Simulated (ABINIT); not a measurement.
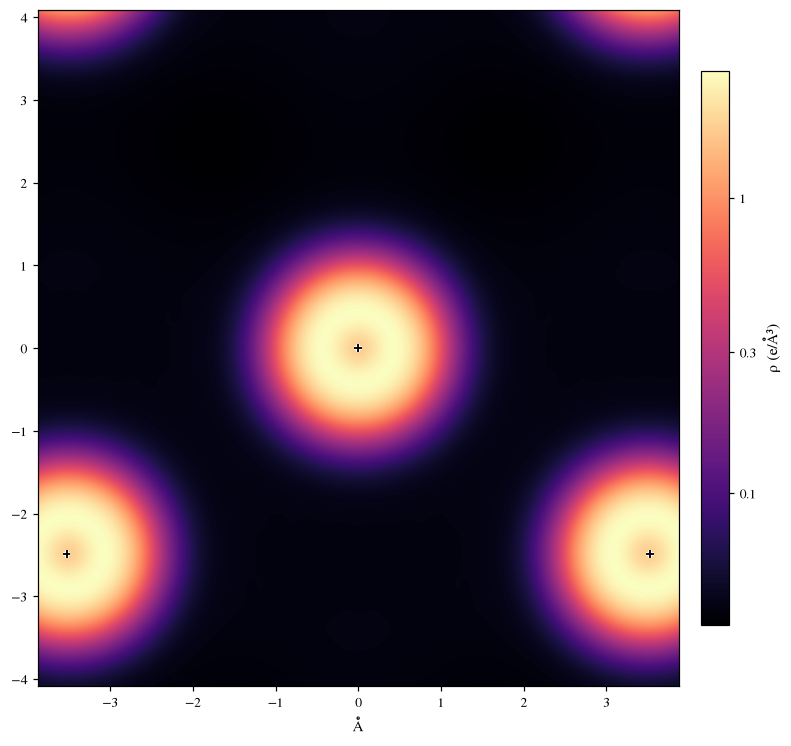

The valence pseudo-density on a plane through atoms (crosses mark nuclei in the plane).

The calculation used Kohn-Sham DFT of a periodic cell, PBE, JTH PAW PBE v2.0 (ABINIT).

Candidates:
A. Sr, a = 4.31 Å, b = 4.31 Å, c = 7.05 Å, α = 90.00°, β = 90.00°, γ = 120.00°. Space group P6₃/mmc.
B. CoO, a = 5.46 Å, b = 3.20 Å, c = 3.16 Å, α = 90.00°, β = 124.39°, γ = 90.00°. Space group P1; a structure from a database of computed crystals, not necessarily the ambient phase; not relaxed (largest force 0.3 eV/Å); spin-polarised.
C. TePt, a = 3.96 Å, b = 3.96 Å, c = 19.98 Å, α = 90.00°, β = 90.00°, γ = 120.00°. Space group R-3m; not relaxed (largest force 0.5 eV/Å); computed pressure about 6 GPa in this cell.

### Which candidate gave the map?

Candidate A: Sr on the (110) plane of the conventional cell, which holds Sr. Sr–Sr (4.31 Å): the density is about 0.04 e/Å³ at the midpoint.

Run times: 3 timed runs behind this (PBE single point; inputs of 2 to 4 atoms) took 19 s to 15 min of wall time each, on one thread of Arm Neoverse V1 or Arm Neoverse V2. Launch command: `abinit run.abi > log 2>&1`. The hosts were shared with other jobs, which can slow a run.
